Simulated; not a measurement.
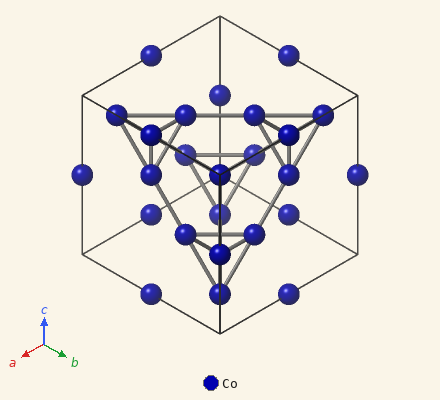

Co (Fd-3m, No. 227): the end point of a relaxation with DFT r2SCAN, scalar-relativistic, plane waves, PAW.

```
Co
1.0
     6.46680    0.00000    0.00000
     0.00000    6.46680    0.00000
     0.00000    0.00000    6.46680
Co
24
Cartesian
  1.6167 4.8501 1.6167
  0.0000 0.0000 3.2334
  5.6585 5.6585 0.8084
  2.4251 0.8084 2.4251
  4.0418 5.6585 2.4251
  0.8084 0.8084 0.8084
  1.6167 1.6167 4.8501
  0.0000 3.2334 0.0000
  5.6585 2.4251 4.0418
  2.4251 4.0418 5.6585
  4.0418 2.4251 5.6585
  0.8084 4.0418 4.0418
  4.8501 4.8501 4.8501
  3.2334 0.0000 0.0000
  2.4251 5.6585 4.0418
  5.6585 0.8084 5.6585
  0.8084 5.6585 5.6585
  4.0418 0.8084 4.0418
  4.8501 1.6167 1.6167
  3.2334 3.2334 3.2334
  2.4251 2.4251 0.8084
  5.6585 4.0418 2.4251
  0.8084 2.4251 2.4251
  4.0418 4.0418 0.8084
```

Q: What will a dark-field STEM-like image along [111] show? Simulated incoherent Z contrast: every atom adds Z^1.7 spread by a probe of 0.78 Å full width; channelling and multiple scattering are left out. The probe carries 25 % of its weight in a tail 2.5 times as wide. The display is stretched by a gamma of 0.65; percentages refer to the linear signal. Shot noise was added.

A: The columns repeat on a hexagonal net with a repeat of 2.64 Å (plane group p6mm). The brightest columns hold 3 Co per repeat; in falling brightness follow 1 Co (about 30 %). Brightness is counted from the darkest point of the image. The shortest distance between visible columns is 1.32 Å in projection. Along the beam the structure repeats every 11.20 Å (by the cell; the image doesn't show it).

```tsv
column	atoms along the beam per repeat	peak brightness
Co	3 Co	100 %
Co	1 Co	30 %
```

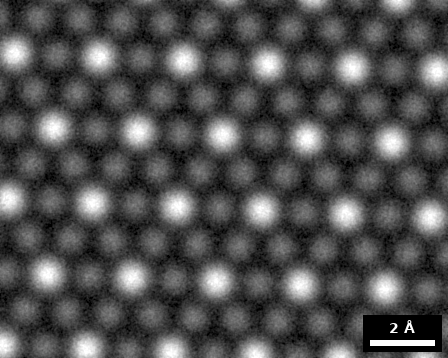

The simulated image.

Timing: the r2SCAN cell relaxation behind this (6 atoms in its input) needed 7.8 min of wall time on one thread (processor not recorded). The program was a development build.
